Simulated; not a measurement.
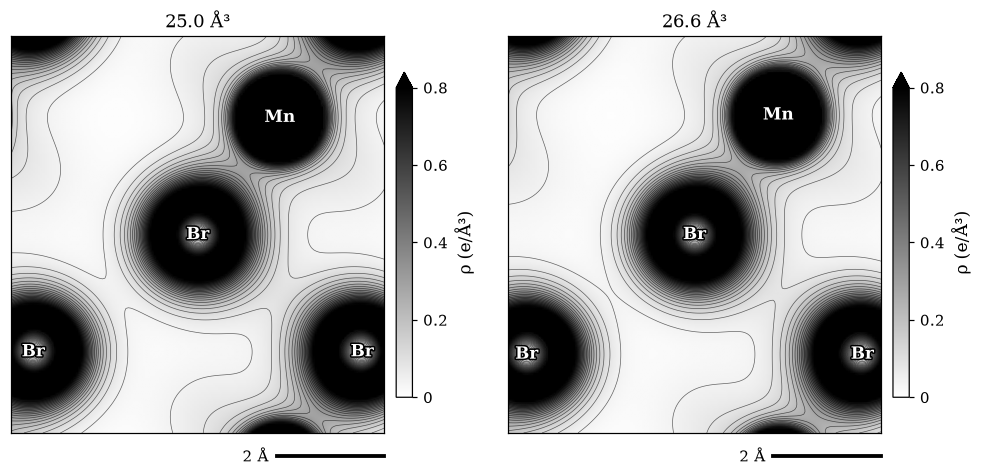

MnBr2. The valence electron density of cells scaled evenly to different volumes (given per atom above each panel), on the (110) plane of each (indices in the axes of the cell below), at one length scale and on one colour scale.

Spin-polarised.

The calculation used Kohn-Sham DFT of a periodic cell, PBE, built-in PAW.

Core electrons are frozen (PAW), and the valence fields are smoothed inside the atomic spheres.

The largest cell:

```yaml
crystal:
  lattice:
    - [3.84530, 0.00000, 0.00000]
    - [-1.92265, 3.33013, 0.00000]
    - [0.00000, 0.00000, 6.23099]
  atoms:
    - { symbol: Br, position: [0.66667, 0.33333, 0.75000] }
    - { symbol: Br, position: [0.33333, 0.66667, 0.25000] }
    - { symbol: Mn, position: [0.00000, 0.00000, 0.00000] }
```

| volume (Å³/atom) | Mn–Br contact in the plane (Å) | ρ at its midpoint (e/Å³) | pressure (GPa) | gap on the mesh (eV) | largest moment (μB) | 
| --- | --- | --- | --- | --- | --- |
| 25.03 | 2.658 | 0.328 | 3.3 | 1.28 | 4.39 | 
| 25.55 | 2.676 | ? | ? | ? | ? | 
| 26.60 | 2.712 | 0.299 | 0.3 | 1.50 | 4.44 | 

Q: What values belong in the row with question marks?

A: Over the known rows ln ρ falls by 1.71 per Å of Mn–Br distance (the line through the two), which gives 0.318 e/Å³ at 2.676 Å; the calculation gives 0.318 e/Å³. For the pressure, a straight line in volume between the neighbouring rows gives 2.3 GPa; the calculation gives 2.2. For the gap on the mesh, a straight line in volume between the neighbouring rows gives 1.35 eV; the calculation gives 1.36. For the largest moment, a straight line in volume between the neighbouring rows gives 4.41 μB; the calculation gives 4.41.

Timing: 3 timed runs behind this (PBE single point; inputs of 3 atoms) needed 6.9 to 7.1 s of wall time each, on 2 threads of Arm Neoverse V1. Launch command: `dft run input.yaml --threads 2 --pin off --max-ram 5120MiB --backend cpu --events-out ev --progress --plain --runs-dir out`. The hosts were shared, so the times are rough. The program was a development build.
